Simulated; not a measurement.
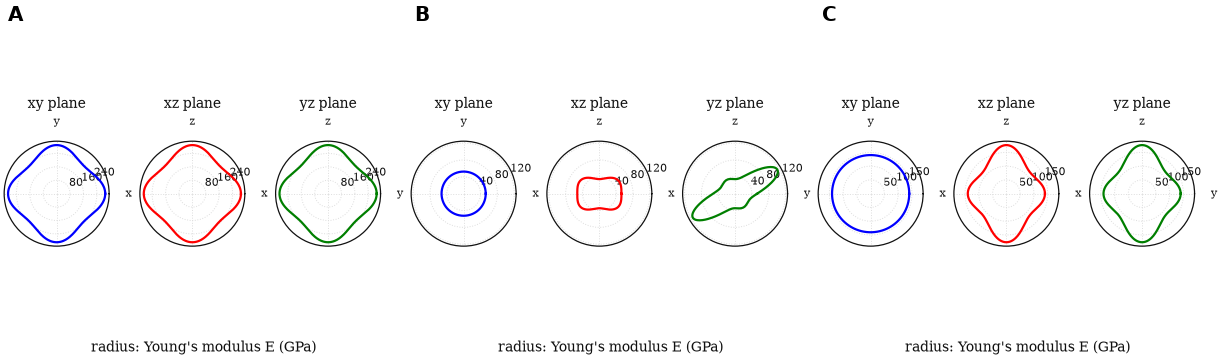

Each panel shows the Young's modulus as a function of direction in the xy, xz and yz planes for one of these solids: BaZrO₃, Pm-3m (No. 221), 14.6 Å³/atom, ions relaxed; GaP, P6_3mc (No. 186), 20.1 Å³/atom, ions relaxed; Sb, R-3m (No. 166), 29.7 Å³/atom, ions relaxed.

Method: elastic stress-strain coefficients at zero temperature from small strains of the given cell, Voigt order xx yy zz yz xz xy, Cartesian axes of the cell vectors; plane waves with PAW datasets, Γ-centred k mesh. Level: PBEsol, no spin polarisation.

### Match the panels to the solids.

A is BaZrO₃ (E along x, y, z: 290, 290, 290 GPa); B is Sb (E along x, y, z: 52.4, 52.4, 34.5 GPa); C is GaP (E along x, y, z: 140, 140, 176 GPa).

For GaP, limits of the calculation: piezoelectric entries unresolved.

For Sb, limits of the calculation: metal sensitive to the k mesh.

Time and hardware: 3 timed runs behind this (PBEsol elastic-constant; inputs of 2 to 5 atoms) took 6.6 s to 15 min of wall time each, on 1 to 2 threads of AMD EPYC 9R45 (Zen 5) or Arm Neoverse V2. The hosts were shared, and the program was a development build.
